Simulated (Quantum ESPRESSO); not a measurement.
# PtS₂: single-point calculation (part 2 of 2)

The same run, continued: PtS₂ (P-3m1, 3 atoms in the cell); Kohn-Sham DFT of a periodic cell, LDA, PseudoDojo 0.4.1 SR LDA standard, no spin polarisation (Quantum ESPRESSO 7.5); cutoff 1034.03 eV, 9×9×5 k-mesh, fermi-dirac of 0.05 eV. The structure derives from an entry of the Crystallography Open Database.

Geometry of the input (Å; fractional positions):
```
3.5432  0.0000  0.0000
-1.7716  3.0685  0.0000
0.0000  0.0000  5.0388
Pt 0.0000  0.0000  0.0000
S  0.6667  0.3333  0.7730
S  0.3333  0.6667  0.2270
```

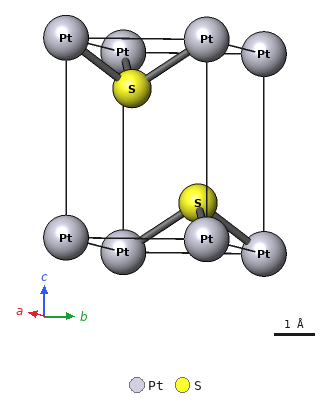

The structure as given in the input (ball-and-stick view of the cell of the calculation, seen at an oblique angle).

What the program printed, continued
```
          k = 0.0000 0.3849 0.2813 (  4146 PWs)   bands (ev):

   -88.9767 -43.1015 -43.0882 -42.9056  -3.3065  -2.3014   3.5787   4.3391
     4.6717   6.1396   6.5626   7.6767   8.7980   8.9647  10.2011  11.8153
    12.6762  15.7764  16.9803  19.2785  20.8535  21.3706

          k = 0.0000 0.5132 0.0000 (  4158 PWs)   bands (ev):

   -88.9766 -43.1067 -43.0896 -42.9049  -2.8689  -2.3815   3.2786   4.5399
     5.4416   6.2041   7.0142   7.4688   7.8435   7.9797   8.5764  12.4724
    13.5618  16.1060  17.2432  18.9231  19.0167  21.3153

          k = 0.0000 0.5132 0.1406 (  4132 PWs)   bands (ev):

   -88.9766 -43.1067 -43.0895 -42.9049  -2.9205  -2.2831   3.1420   4.4955
     5.1405   6.3500   7.0982   7.5646   7.8657   7.8894   9.1712  12.4378
    13.2306  15.8310  16.6744  19.5209  19.9242  20.9442

          k = 0.0000 0.5132 0.2813 (  4134 PWs)   bands (ev):

   -88.9766 -43.1067 -43.0895 -42.9049  -2.8955  -2.2704   3.0210   4.4500
     5.0548   6.1922   7.1313   7.5977   7.9366   8.0175   9.6046  12.7462
    12.8492  15.8348  16.2531  18.9286  20.6801  21.0192

          k = 0.1111 0.1925 0.0000 (  4139 PWs)   bands (ev):

   -88.9769 -43.0912 -43.0859 -42.9067  -4.2858  -1.7665   3.9908   4.0917
     4.3204   6.2224   6.2741   7.9659   9.4483   9.4777  10.7243  12.4204
    12.6199  17.0516  17.2938  18.2545  20.0763  20.3245

          k = 0.1111 0.1925 0.1406 (  4146 PWs)   bands (ev):

   -88.9769 -43.0912 -43.0859 -42.9068  -4.2020  -1.9347   3.8294   4.0068
     4.8003   6.1722   6.2913   7.9863   9.3765   9.5602  10.5699  12.2343
    12.7891  16.9542  17.3804  18.5028  19.8354  20.0400

          k = 0.1111 0.1925 0.2813 (  4134 PWs)   bands (ev):

   -88.9769 -43.0911 -43.0859 -42.9069  -4.0402  -2.2256   3.7112   4.0093
     5.2817   6.1877   6.2627   8.0186   9.1972   9.6427  10.4963  12.0008
    12.8437  17.1079  17.4663  18.6172  19.5443  19.9213

          k = 0.1111 0.3208 0.0000 (  4143 PWs)   bands (ev):

   -88.9768 -43.0981 -43.0884 -42.9059  -3.7133  -2.0317   4.2514   4.3141
     4.8811   5.4336   6.1723   7.6009   8.8023   9.0506  10.3233  12.1871
    12.8246  16.5179  18.2990  18.9444  19.2929  20.5034

          k = 0.1111 0.3208 0.1406 (  4138 PWs)   bands (ev):

   -88.9768 -43.0981 -43.0884 -42.9059  -3.6500  -2.1077   3.9549   4.2249
     5.0812   5.5222   6.2571   7.6290   8.9977   9.2129  10.4860  11.7486
    12.6548  16.3317  18.1480  19.0305  19.0939  21.0976

          k = 0.1111 0.3208 0.2813 (  4140 PWs)   bands (ev):

   -88.9768 -43.0981 -43.0884 -42.9059  -3.4981  -2.3111   3.7874   4.1926
     5.0124   5.9016   6.2599   7.7010   9.2376   9.3763  10.0207  11.7222
    12.5722  16.4711  17.7682  19.0494  19.7511  20.8483

          k = 0.1111 0.4491 0.0000 (  4142 PWs)   bands (ev):

   -88.9767 -43.1042 -43.0906 -42.9050  -3.0632  -2.2786   3.6985   4.4453
     5.3231   5.7064   6.4200   7.5182   8.0149   8.3662   9.5769  12.2356
    13.0096  16.2343  18.2712  18.3675  19.7359  20.5369

          k = 0.1111 0.4491 0.1406 (  4140 PWs)   bands (ev):

   -88.9767 -43.1042 -43.0906 -42.9050  -3.0627  -2.2438   3.5316   4.3495
     5.0347   6.0456   6.4920   7.5430   8.2052   8.3448   9.9603  11.8696
    12.9144  16.1794  17.4720  18.8175  20.3724  20.8709

          k = 0.1111 0.4491 0.2813 (  4141 PWs)   bands (ev):

   -88.9767 -43.1041 -43.0906 -42.9051  -2.9681  -2.3272   3.4181   4.2860
     4.9452   6.2525   6.4384   7.5890   8.1900   8.5358   9.8180  12.3397
    12.7112  16.2292  17.0273  19.1885  20.1457  21.3562

          k = 0.1111 0.5774 0.0000 (  4124 PWs)   bands (ev):

   -88.9766 -43.1065 -43.0914 -42.9047  -2.6701  -2.4604   3.2774   4.4906
     5.4826   6.3408   6.5322   7.4876   7.5263   8.0859   9.0903  12.3265
    12.9884  16.2528  17.8990  18.2144  19.9929  21.3087

          k = 0.1111 0.5774 0.1406 (  4131 PWs)   bands (ev):

   -88.9766 -43.1065 -43.0915 -42.9047  -2.7075  -2.3959   3.2087   4.4480
     5.4603   6.1314   6.6855   7.4552   7.5130   8.2692   9.1923  12.4800
    12.9897  16.1170  17.3937  18.8106  20.2508  20.7656

          k = 0.1111 0.5774 0.2813 (  4132 PWs)   bands (ev):

   -88.9766 -43.1065 -43.0915 -42.9047  -2.7455  -2.3130   3.0917   4.3840
     5.5229   5.8140   6.8474   7.4512   7.4622   8.5663   9.2788  12.6156
    13.1925  16.0945  16.8595  18.9404  20.0566  21.0314

          k = 0.2222 0.3849 0.0000 (  4143 PWs)   bands (ev):

   -88.9767 -43.1020 -43.0921 -42.9051  -3.1388  -2.2352   4.1185   4.5257
     4.8090   5.6147   6.0599   7.5345   8.1906   8.5599  10.2945  11.7956
    12.6649  16.5236  18.5468  18.6280  19.8691  20.2798

          k = 0.2222 0.3849 0.1406 (  4135 PWs)   bands (ev):

   -88.9767 -43.1020 -43.0921 -42.9051  -3.0783  -2.2924   4.0524   4.2837
     4.9225   5.7250   6.1315   7.5543   8.2199   8.7184   9.9482  11.9602
    12.7595  16.8533  18.0522  18.6992  19.8465  20.2085

          k = 0.2222 0.3849 0.2813 (  4137 PWs)   bands (ev):

   -88.9767 -43.1020 -43.0921 -42.9051  -2.9525  -2.4134   3.9487   4.0397
     5.0425   5.7964   6.2578   7.5845   8.4042   8.8096   9.5425  12.2630
    12.7677  17.2120  17.6232  18.9597  20.0679  20.1824

          k = 0.2222 0.5132 0.0000 (  4129 PWs)   bands (ev):

   -88.9766 -43.1038 -43.0952 -42.9046  -2.6450  -2.3987   3.6789   4.4150
     4.9220   5.9901   6.2326   7.3438   7.9043   8.5783   9.7410  11.8549
    12.2332  16.3413  18.3459  19.2955  19.9997  20.7635

          k = 0.2222 0.5132 0.1406 (  4124 PWs)   bands (ev):

   -88.9766 -43.1038 -43.0952 -42.9046  -2.6590  -2.3638   3.6376   4.3052
     4.9485   6.0787   6.2381   7.3556   7.8186   8.5405   9.6841  11.8949
    12.6178  16.7185  18.2094  18.7700  20.2086  20.6499

          k = 0.2222 0.5132 0.2813 (  4125 PWs)   bands (ev):

   -88.9766 -43.1038 -43.0952 -42.9046  -2.6205  -2.3782   3.5842   4.2111
     5.0121   6.0676   6.3063   7.3652   7.6339   8.6209   9.3176  12.5407
    13.0043  17.1007  17.7837  18.8527  19.8028  20.8819

          k = 0.3333 0.5774 0.0000 (  4131 PWs)   bands (ev):

   -88.9766 -43.1004 -43.1004 -42.9044  -2.4521  -2.4521   3.8730   4.3890
     4.3890   6.1895   6.1895   7.0911   8.0737   9.3018   9.3018  11.7361
    11.7361  16.3013  18.6246  19.8965  19.8965  21.2848

          k = 0.3333 0.5774 0.1406 (  4113 PWs)   bands (ev):

   -88.9766 -43.1003 -43.1003 -42.9044  -2.4461  -2.4461   3.9766   4.3101
     4.3101   6.2575   6.2575   7.1000   7.7972   9.1388   9.1388  12.1497
    12.1497  16.7932  18.5926  19.6241  19.6241  21.1924

          k = 0.3333 0.5774 0.2813 (  4131 PWs)   bands (ev):

   -88.9766 -43.1004 -43.1004 -42.9045  -2.4361  -2.4361   4.1696   4.1929
     4.1929   6.3581   6.3581   7.1329   7.3316   8.9318   8.9318  12.8400
    12.8400  17.7129  18.4774  18.8715  18.8715  21.1775

          k = 0.0000 0.1283-0.1406 (  4143 PWs)   bands (ev):

   -88.9770 -43.0865 -43.0844 -42.9074  -4.5201  -1.8035   3.7320   3.8275
     4.4533   6.5361   6.6266   8.5289   9.3707   9.5432  10.6078  12.4735
    13.4072  16.3232  17.3775  18.2925  18.7033  20.6882

          k = 0.0000 0.1283-0.2813 (  4144 PWs)   bands (ev):

   -88.9770 -43.0865 -43.0844 -42.9075  -4.3564  -2.1573   3.6930   3.8325
     5.1183   6.5053   6.6125   8.5503   8.7526   9.5245  10.5395  12.6671
    13.4619  16.6393  17.7272  18.3932  18.6798  19.7923

          k = 0.0000 0.2566-0.1406 (  4142 PWs)   bands (ev):

   -88.9769 -43.0935 -43.0862 -42.9065  -4.0433  -2.0184   3.9757   4.1201
     4.8313   5.8774   6.4099   7.9285   9.3188   9.3646   9.8406  12.3801
    13.2507  16.7114  18.0525  18.4480  19.5993  20.3241

          k = 0.0000 0.2566-0.2813 (  4140 PWs)   bands (ev):

   -88.9769 -43.0935 -43.0862 -42.9066  -3.8855  -2.2721   3.7616   4.1103
     5.2042   5.9634   6.4056   7.9624   9.2624   9.4644  10.0186  12.0617
    13.0232  16.5880  18.0351  18.4894  19.9071  20.1701

          k = 0.0000 0.3849-0.1406 (  4136 PWs)   bands (ev):

   -88.9767 -43.1015 -43.0882 -42.9055  -3.3693  -2.2759   3.9713   4.4089
     4.9798   5.7111   6.4682   7.6645   8.6376   8.7733   8.9779  12.9629
    13.2754  15.8463  17.8342  19.4530  19.7663  19.9572

          k = 0.0000 0.3849-0.2813 (  4146 PWs)   bands (ev):

   -88.9767 -43.1015 -43.0882 -42.9056  -3.2446  -2.4019   3.7241   4.3709
     4.7545   6.1005   6.5015   7.7804   8.5575   8.9130   9.4784  12.5941
    12.8838  15.8857  17.3758  19.1290  20.3680  20.8201

          k = 0.0000 0.5132-0.1406 (  4132 PWs)   bands (ev):

   -88.9766 -43.1067 -43.0895 -42.9049  -2.7913  -2.4515   3.2446   4.5189
     5.6664   5.7852   7.0104   7.4854   7.9219   8.2164   8.4861  13.0228
    13.3406  15.6326  17.1071  19.3085  19.5016  20.8271

          k = 0.0000 0.5132-0.2813 (  4134 PWs)   bands (ev):

   -88.9766 -43.1067 -43.0896 -42.9049  -2.8223  -2.3689   3.0846   4.4635
     5.2837   5.9246   7.0821   7.5474   8.0316   8.0754   9.2528  12.9120
    13.1386  15.6203  16.6705  18.5983  20.7627  20.8093

          k =-0.1111 0.3208-0.1406 (  4138 PWs)   bands (ev):

   -88.9768 -43.0981 -43.0884 -42.9059  -3.6245  -2.1633   4.1315   4.2766
     4.9368   5.7603   6.0778   7.6692   8.8338   9.1392   9.7921  12.5897
    12.7373  16.8005  18.0136  18.6157  19.8499  20.2028

          k =-0.1111 0.3208-0.2813 (  4140 PWs)   bands (ev):

   -88.9768 -43.0981 -43.0884 -42.9059  -3.4761  -2.3510   3.8633   4.2120
     5.0267   6.0145   6.1241   7.7359   9.1042   9.4511   9.5390  12.0504
    12.7400  16.8254  17.6989  19.1617  19.7435  20.4495

          k =-0.1111 0.4491-0.1406 (  4140 PWs)   bands (ev):

   -88.9767 -43.1042 -43.0906 -42.9050  -2.9628  -2.3890   3.6758   4.4532
     5.2665   5.8013   6.3656   7.5551   7.9306   8.6547   9.1587  12.7560
    12.9801  16.1498  17.8450  19.1891  19.4152  20.5780

          k =-0.1111 0.4491-0.2813 (  4141 PWs)   bands (ev):

   -88.9767 -43.1041 -43.0906 -42.9051  -2.8845  -2.4392   3.5038   4.3437
     5.0519   6.1179   6.3721   7.5990   8.0022   8.8564   9.2792  12.5176
    13.0674  16.2172  17.3031  19.0642  20.3095  20.6209

          k =-0.2222 0.5132-0.1406 (  4124 PWs)   bands (ev):

   -88.9766 -43.1038 -43.0952 -42.9046  -2.5794  -2.4532   3.6624   4.3859
     4.9149   5.9825   6.2868   7.3420   7.7361   8.7395   9.4116  12.1249
    12.5870  16.6544  18.3252  19.1422  19.6203  20.9583

          k =-0.2222 0.5132-0.2813 (  4125 PWs)   bands (ev):

   -88.9766 -43.1038 -43.0952 -42.9046  -2.5617  -2.4431   3.5969   4.2532
     5.0151   5.9862   6.3381   7.3546   7.5834   8.8630   9.0788  12.5185
    13.1188  17.0636  17.7958  19.2383  19.5290  20.4851

     the Fermi energy is    11.2336 ev

!    total energy              =    -305.69984658 Ry
     estimated scf accuracy    <          1.2E-10 Ry
     smearing contrib. (-TS)   =      -0.00000082 Ry
     internal energy E=F+TS    =    -305.69984576 Ry

     The total energy is F=E-TS. E is the sum of the following terms:
     one-electron contribution =    -156.42389880 Ry
     hartree contribution      =      89.38966684 Ry
     xc contribution           =     -60.04888675 Ry
     ewald contribution        =    -178.61672705 Ry

     convergence has been achieved in  10 iterations

     Forces acting on atoms (cartesian axes, Ry/au):

     atom    1 type  1   force =     0.00000000    0.00000000    0.00000000
     atom    2 type  2   force =     0.00000000    0.00000000   -0.03063337
     atom    3 type  2   force =     0.00000000    0.00000000    0.03063337

     Total force =     0.043322     Total SCF correction =     0.000019

     Computing stress (Cartesian axis) and pressure

          total   stress  (Ry/bohr**3)                   (kbar)     P=       31.46
   0.00021962  -0.00000000  -0.00000000           32.31       -0.00       -0.00
   0.00000000   0.00021962  -0.00000000            0.00       32.31       -0.00
   0.00000000   0.00000000   0.00020242            0.00        0.00       29.78

=------------------------------------------------------------------------------=
   JOB DONE.
=------------------------------------------------------------------------------=
```

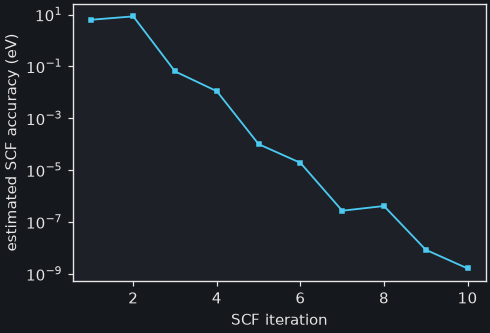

Convergence of the self-consistent field: estimated SCF accuracy against the iteration. The field takes 10 iterations in all.

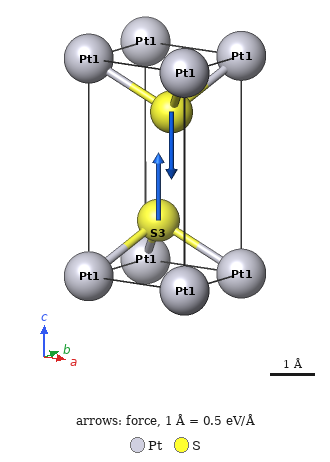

Forces on the atoms as blue arrows (ball-and-stick view of the cell of the calculation, seen slightly off an axis; atoms are numbered from 1 in the order of the input). The largest act on S2, S3 (0.79 eV/Å). The geometry is not a stationary point of this energy.

Run time: the LDA single point behind this (3 atoms in its input) took 65 s of wall time on one thread of Arm Neoverse V2. Command: `OMP_NUM_THREADS=1 pw.x -in pw.in > pw.out`. The host was shared with other jobs, which can slow a run.
